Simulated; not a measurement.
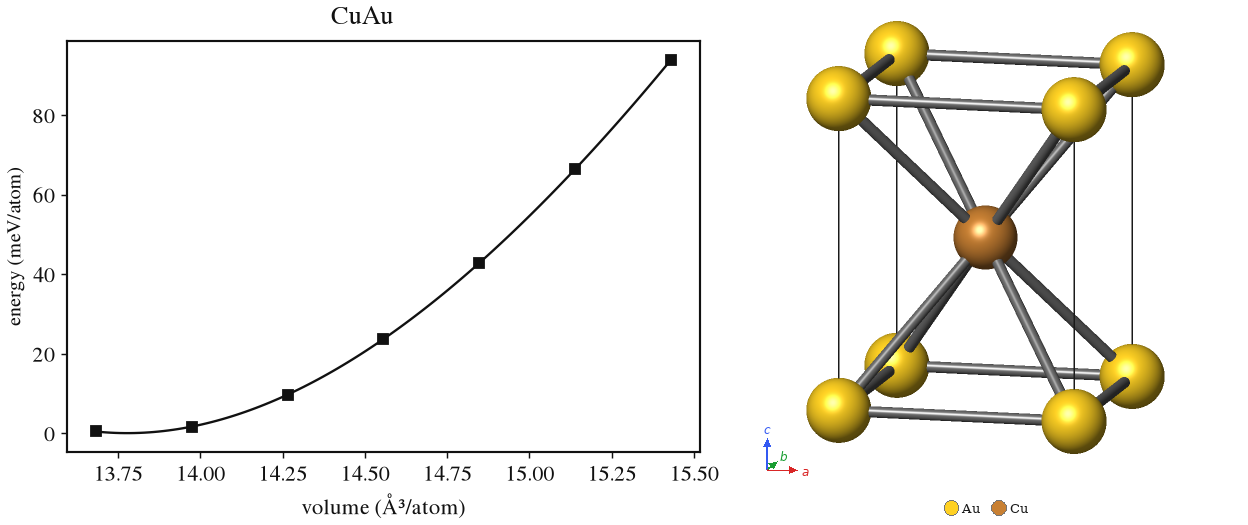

The plot gives the computed energy against volume for CuAu, space group P4/mmm (No. 123). The conventional cell is drawn beside the plot.

Cell as given: a = 2.811 Å, b = 2.811 Å, c = 3.685 Å, α = 90.00°, β = 90.00°, γ = 90.00°; 2 atoms.

How it was computed, with an electronic-structure code: all-electron LAPW DFT, no spin polarisation; energies at scaled volumes of the given cell, shape and fractions fixed, counted from the fit's minimum, third-order Birch-Murnaghan fit. Level: LDA.

```json
{"setting": "k mesh", "value": "9×9×7"}
{"setting": "occupations", "value": "Fermi–Dirac"}
{"setting": "smearing width", "value": "0.05 eV"}
{"setting": "potentials", "value": "all electron LAPW, scalar relativistic"}
{"setting": "program settings", "value": "basis error eV/atom 0.001"}
```

> What equilibrium volume and bulk modulus follow from the curve?

A third-order Birch–Murnaghan fit gives V0 = 13.78 Å³/atom, B0 = 194 GPa and B′ = 5.5.

Keep in mind: spin-orbit coupling left out, heavy elements; the atomic fractions, and in a volume scan the shape, are frozen while scaling, which makes layered, chain and framework solids too stiff.

Time and hardware: a run of the LDA equation of state behind this (2 atoms in its input) took 2.5 min of wall time on one thread of Arm Neoverse V2. The host was shared, and the program was a development build.
